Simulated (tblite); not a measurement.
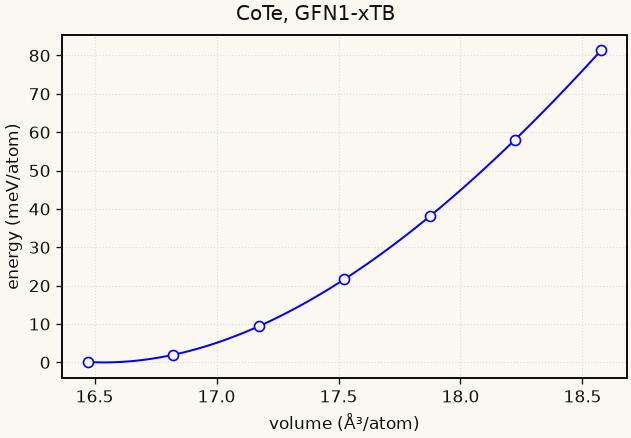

The plot gives the computed energy against volume for CoTe, space group P6_3/mmc (No. 194).

Cell as given: a = 3.886 Å, b = 3.886 Å, c = 5.360 Å, α = 90.00°, β = 90.00°, γ = 120.00°; 4 atoms.

Calculation (tblite 0.8.0): tight-binding or semiempirical theory, collinear spins; energies at scaled volumes of the given cell, shape and fractions fixed, counted from the fit's minimum, third-order Birch-Murnaghan fit. Level: GFN1-xTB, collinear spin.

k mesh 1×1×1; occupations Fermi–Dirac; smearing width 0.05 eV; potentials the method's own minimal valence basis; fixed cell moment 4 μB; program settings supercell 3,3,2.

Q: Give the fitted equation-of-state parameters.

A: A third-order Birch–Murnaghan fit gives V0 = 16.54 Å³/atom, B0 = 134 GPa and B′ = 5.6.

Keep in mind: the fit and the printed pressures don't fully agree, or the minimum lies near the end of the range; gamma point supercell; shape and atomic fractions are frozen while scaling, which makes layered, chain and framework solids too stiff.

Cost: 8 timed runs behind this took 12 to 89 s of wall time each (median 13 s), on one thread of Arm Neoverse V1. The hosts were shared, so the times are rough.
